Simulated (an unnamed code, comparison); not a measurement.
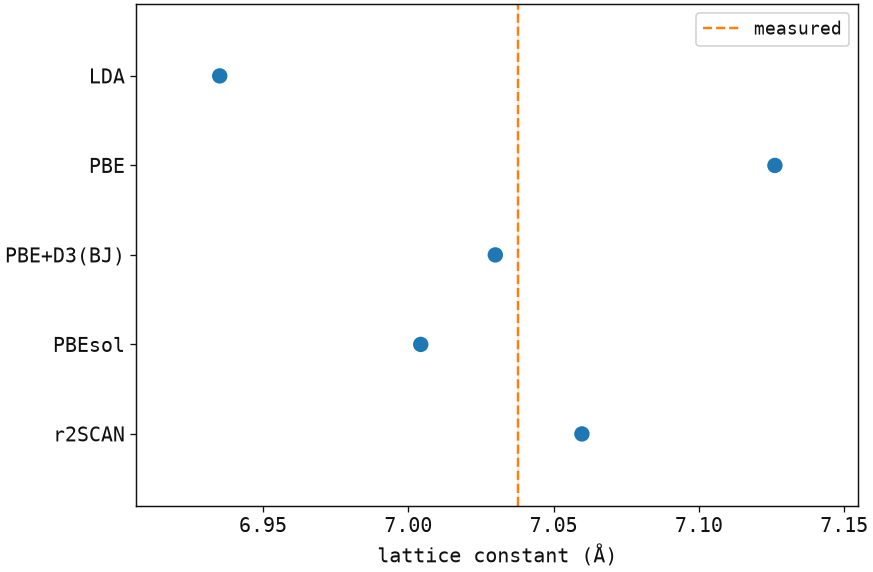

Method: density functional and related methods for the ideal system with static nuclei, beside a published experiment (unnamed code).

- measurement temperature: 300 K

Lattice constant c (Cc, standard setting) by several levels of theory beside the measured value for Ga₂S₃ (monoclinic alpha'-Ga2S3), space group Cc (No. 9).

The measurement: powder XRD, LeBail refinement; slowly cooled 2NaCl-Ga2S3 melt, NaCl dissolved in water.

Settings: LDA: 420 eV, k mesh 6×6×6, own relaxed cell; PBE: 420 eV, k mesh 6×6×6, own relaxed cell; PBE+D3(BJ): 420 eV, k mesh 6×6×6, own relaxed cell; PBEsol: 420 eV, k mesh 6×6×6, own relaxed cell; r2SCAN: 500 eV, k mesh 6×6×6, own relaxed cell.

The measured value is 7.0378 ± 0.0004 Å. Nearest: PBE+D3(BJ). From nearest to farthest: PBE+D3(BJ) 7.030 (−0.1 %); r2SCAN 7.060 (+0.3 %); PBEsol 7.004 (−0.5 %); PBE 7.126 (+1.3 %); LDA 6.935 (−1.5 %) (values in Å). The measurement lies within the span of the levels: LDA falls short and PBE overshoots, the usual pattern of over- and underbinding.

Note: about the measurement: Ga2S3 recovered from slowly cooled 2NaCl-Ga2S3 melt after dissolving NaCl in water; LeBail fit; about the measurement and the calculation: same cell edge in the same Cc setting; measured at 300 K, computed with static nuclei.

Run times: 7 of the runs behind this (unnamed code; inputs of 10 atoms) needed 3.9 s to 2.9 min of wall time each (median 70 s), on 8 threads of various AMD EPYC, Arm Neoverse and Intel Xeon processors. For example: PBEsol single point, 3.9 s; r2SCAN cell relaxation, 2.9 min. Each time covers all that its run computed. The hosts were shared, so the times are rough. The unnamed code was a development build.
